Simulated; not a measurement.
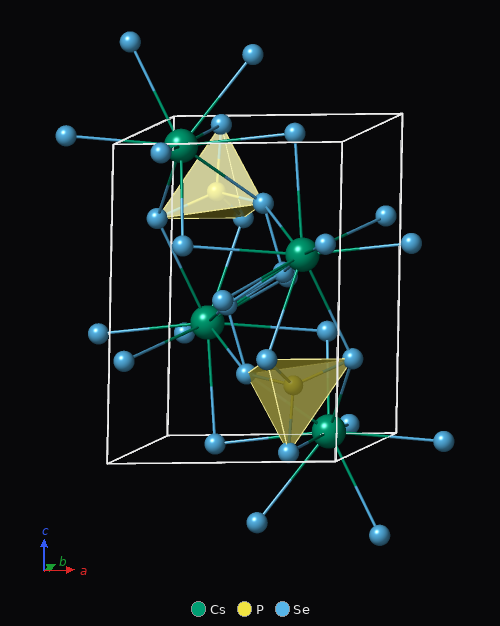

Drawn in the polyhedral manner and seen slightly off an axis. Lines trace the edges of the conventional unit cell. A few atoms beyond the faces are included.

Cs2PSe5, space group P-1 (No. 2), a = 7.501 Å, b = 7.627 Å, c = 10.323 Å, α = 85.61°, β = 87.76°, γ = 85.23°. Its origin is a structure listed in the Materials Project. Earlier steps of the study may have refined or changed the cell and positions. A calculation with the program used it as input.

This one geometry was computed with an electronic-structure code (DFT, plane waves, PAW) at five levels of theory: r2SCAN, PBE0, HSE06, PBE with spin-orbit coupling and PBE. It was relaxed beforehand with r2SCAN.

How does the band gap change with the level of theory?

PBE with spin-orbit coupling: a gap of 1.54 eV, indirect; PBE: a gap of 1.55 eV, indirect; r2SCAN: a gap of 1.82 eV, indirect; HSE06: a gap of 2.42 eV, indirect; PBE0: a gap of 3.12 eV, indirect.

Collect the results in a table.

| level | cutoff (eV) | k-mesh of the run's cell | gap (eV) | pressure (GPa) |
| --- | --- | --- | --- | --- |
| r2SCAN | 500 | 4×4×4 | 1.82 | 0.0 |
| PBE0 | 420 | 2×2×2 | 3.12 | -0.1 |
| HSE06 | 420 | 2×2×2 | 2.42 | 0.0 |
| PBE with spin-orbit coupling | 420 | 4×4×4 | 1.54 | 1.0 |
| PBE | 420 | 4×4×4 | 1.55 | 1.0 |

Gaps are taken on the k-mesh, the band path or extra points of each run.

Timing: 5 timed runs behind this (inputs of 16 atoms) took 26 s to 4.3 min of wall time each (median 51 s), on one NVIDIA H100 GPU, with 2 threads of AMD EPYC 7R13 (Zen 3). For example: r2SCAN single point, 26 s; PBE band structure, 32 s; HSE06 single point, 2.6 min; PBE0 single point, 4.3 min. This isn't a like-for-like benchmark. The hosts were shared with other jobs. The program was a development build.
